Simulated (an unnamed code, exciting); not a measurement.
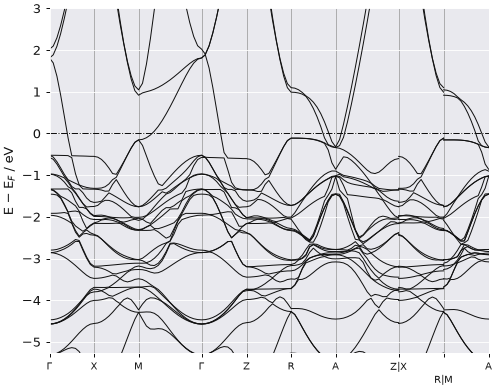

Band structure. Energies are counted from the Fermi level.

**Which of these calculations gave it?**
A. WB, space group Cmcm (No. 63), 4 atoms in the primitive cell, strain z fixed volume of −0.02 (a = 4.57 Å, b = 4.57 Å, c = 3.03 Å, α = 90.00°, β = 90.00°, γ = 139.11°); PBEsol
B. PdCu$_{3}$, space group P4/mmm, 4 atoms in the cell (a = 3.697 Å, c = 3.659 Å (tetragonal axes)); WC
C. HfB, space group Immm (No. 71), 2 atoms in the primitive cell, strain shear xy of 0.04 (a = 3.27 Å, b = 3.27 Å, c = 3.33 Å, α = 59.34°, β = 59.34°, γ = 58.67°); PBEsol

B. A metal: 3 bands cross the Fermi level along this path. At M the nearest levels lie 0.15 eV below and 0.92 eV above the Fermi level. A primitive tetragonal lattice: the path Γ–X–M–Γ–Z–R–A–Z|X–R|M–A runs through the special points of its Brillouin zone.

Computed with exciting sodium: WC, all-electron LAPW+lo, shipped species files, valence relativity iora*, no spin polarisation, no spin-orbit coupling, 5×5×5 k mesh, Gaussian smearing of 0.14 eV.

The k mesh is thin for a metal, so its Fermi level is uncertain. Bands are joined in order of energy, so crossings between the computed points show as kinks or gaps.

Wall-clock times: PBEsol band structure in the unnamed code (2 runs, 2 to 4 atoms), 18 to 43 s each on 1 to 2 threads. They ran on various AMD EPYC and Arm Neoverse processors. The hosts were shared, and one program was a development build of the unnamed code.
